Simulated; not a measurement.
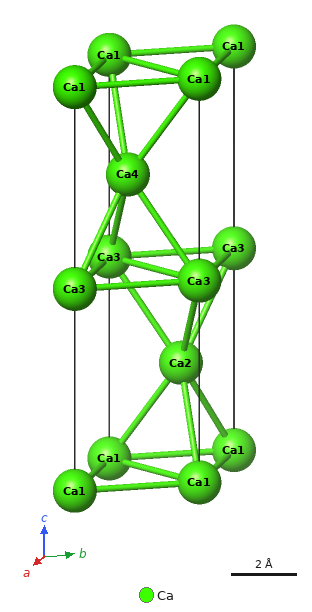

The starting point is a symmetric starting cell of Ca. Style: ball-and-stick. Shown: the cell of the calculation, slightly off an axis.

These are results of DFT PBE, scalar-relativistic, plane waves, PAW, not measurements. Set-up: plane-wave cutoff 420 eV; k-point mesh 12 × 12 × 4; occupations gaussian; smearing width 0.1 eV; no spin polarisation.

The variant: The cell is strained by +7.2 % along b, −2.1 % along [2 1 0], −2.5 % along c (volume +2.3 %) and atoms are displaced by up to 0.07 Å (root mean square over those that move 0.06 Å) relative to the cell: Ca2 0.07 Å along [2 1 0]. No relaxation follows. The starting cell wasn't computed here and needn't be at equilibrium, so the pressure needn't be due to the change alone.

What does the calculation give for the changed structure?

The pressure is −0.7 GPa (not all of it need come from the change, since the unchanged cell can be under pressure at this level too). The principal stresses (compression positive) are 0.2 GPa along c, −0.4 GPa along [2 1 0], −2.0 GPa along b. The largest force is 0.14 eV/Å, on Ca2, along [−2 −1 0]. The forces mostly point back along the displacements (cosine −0.82). Some distances before and after: Ca–Ca 3.952 → 3.829 to 4.241 Å. The space group (tolerance 0.01 Å) goes from P6_3/mmc (No. 194) to Amm2 (No. 38).

Drawn alike, the variant:

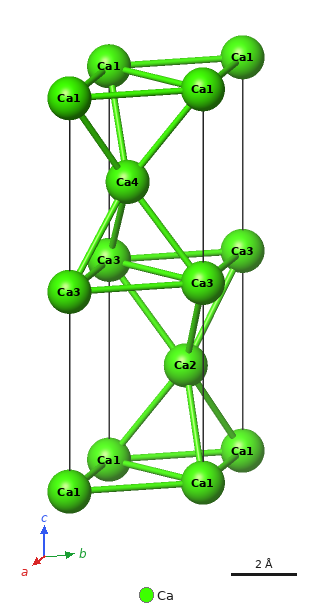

The PBE single point behind this (4 atoms in its input) took 53 s of wall time on one thread (processor not recorded). The command was `dft run input.yaml --threads 1 --pin off --max-ram 1331MiB --backend cpu --events-out ev --progress --plain --runs-dir out`. The program was a development build.
